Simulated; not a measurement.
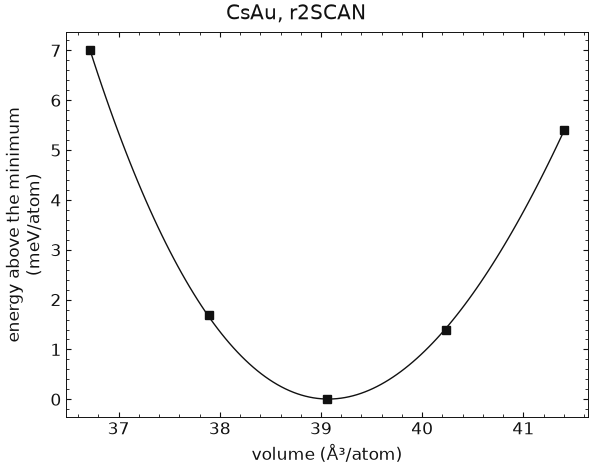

The plot gives the computed energy above the minimum against volume for CsAu, space group Pm-3m (No. 221).

Starting cell:
```cif
data_structure
_symmetry_space_group_name_H-M 'P 1'
_symmetry_Int_Tables_number 1
_cell_length_a 4.2749
_cell_length_b 4.2749
_cell_length_c 4.2749
_cell_angle_alpha 90.000
_cell_angle_beta 90.000
_cell_angle_gamma 90.000
_cell_volume 78.12
loop_
_atom_site_label
_atom_site_type_symbol
_atom_site_fract_x
_atom_site_fract_y
_atom_site_fract_z
_atom_site_occupancy
Cs1 Cs 0.50000 0.50000 0.50000 1
Au1 Au 0.00000 0.00000 0.00000 1
```

Computed with an electronic-structure code: third-order Birch-Murnaghan fit to density functional energies at scaled volumes of the given relaxed cell, shape and atoms relaxed at each volume (as far as symmetry leaves them free); energies count from the fitted minimum; plane waves with PAW datasets, Γ-centred k mesh. Level: r2SCAN, no spin polarisation.

```json
{"setting": "wave cutoff", "value": "500 eV"}
{"setting": "k mesh", "value": "6×6×6"}
{"setting": "occupations", "value": "Gaussian"}
{"setting": "smearing width", "value": "0.02 eV"}
```

This calculation gives: equilibrium volume 39.07 Å³/atom and bulk modulus 14.0 GPa.

Now the level changes from r2SCAN to PBE. The second calculation uses wave cutoff 420.0 eV. What happens?

The equilibrium volume rises from 39.07 to 41.82 Å³/atom (+7.0 %) and the bulk modulus falls from 14.0 to 10.2 GPa (−27 %).

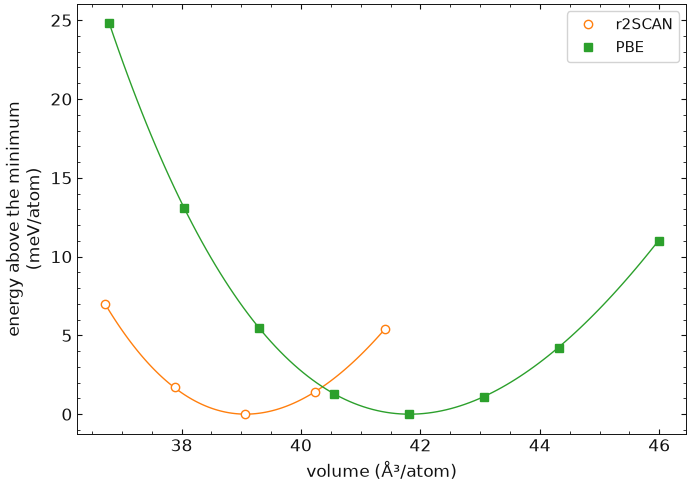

The two results together.

V0 and the bulk modulus come from third-order Birch–Murnaghan fits.

Wall-clock times with 2 atoms in the input, where recorded: PBE single point (7 runs), 3.7 to 5.4 s each; PBE cell relaxation, 8.9 s; r2SCAN single point (4 runs), 10 to 11 s each; r2SCAN cell relaxation, 40 s. They ran on one thread of Intel Xeon at 2.5 GHz (Skylake/Cascade Lake). The times give a sense of scale, and aren't a controlled comparison. The hosts were shared, so the times are rough. The program was a development build.
